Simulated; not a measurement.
Input of the run:

```
crystal:
  lattice:
    - [-2.12755, 2.12755, 4.8922]
    - [2.12755, -2.12755, 4.8922]
    - [2.12755, 2.12755, -4.8922]
  atoms:
    - { symbol: Th, position: [0.0, 0.0, 0.0] }
    - { symbol: Si, position: [0.375, 0.375, 0.0] }
    - { symbol: Si, position: [0.625, 0.625, 0.0] }
    - { symbol: Pt, position: [0.75, 0.25, 0.5] }
    - { symbol: Pt, position: [0.25, 0.75, 0.5] }
kpoints:
  mp_grid: { grid: [9, 9, 11] }
  band_path:
    path:
      - [0.0, 0.0, 0.0]
      - [0.0, 0.0, 0.5]
      - [0.25, 0.25, 0.25]
      - [0.0, 0.5, 0.0]
      - [0.0, 0.0, 0.0]
      - [0.5, 0.5, -0.5]
      - [0.2972814898, 0.7027185102, -0.2972814898]
      - [-0.2972814898, 0.2972814898, 0.2972814898]
      - [0.0, 0.0, 0.0]
    npoints: 8
scf:
  occupations: { method: fermi_dirac, width: 0.03 }
hamiltonian:
  xc: pbe
  pseudopotentials: { kind: all_electron, lapw: { basis_error: 0.0005 } }
output:
  forces: true
  stress: true
  eigenvalues: true
  populations: true
  dos: { projected: true, de: 0.2, e_range: [-14, 8] }
```

What does the calculation give for the electronic structure? The path is Γ–X–P–N–Γ–M–S–S0–Γ.

A metal: 2 bands cross the Fermi level along this path. Bands cross the Fermi level on Γ–X, P–N, N–Γ, Γ–M, M–S, S–S0 and S0–Γ, and not on X–P. At Γ the nearest levels lie 1.16 eV below and 0.38 eV above the Fermi level.

The atoms aren't at rest in this cell (largest force 0.9 eV/Å), so the relaxed material can differ. The cell is at 6 GPa in this functional. Spin-orbit coupling is left out, which matters for Th and Pt.

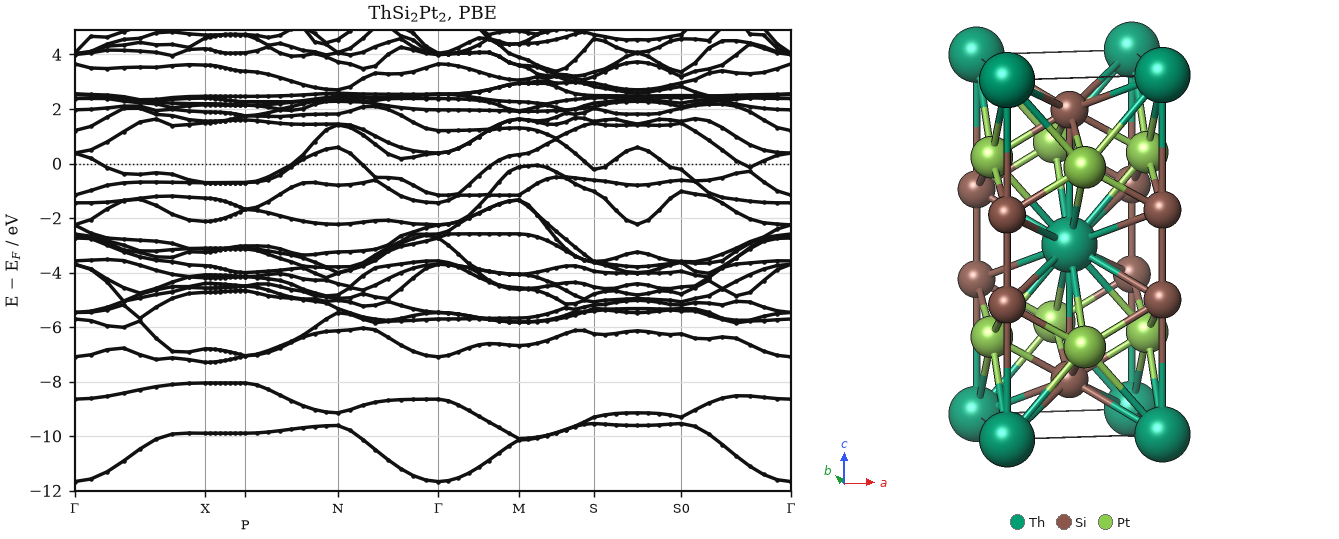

Band structure, beside the structure. Energies are counted from the Fermi level. The path runs straight from each named point to the next.

The calculation behind this (5 atoms in its input) needed 4.4 min of wall time on 2 threads (processor not recorded). The program was a development build.
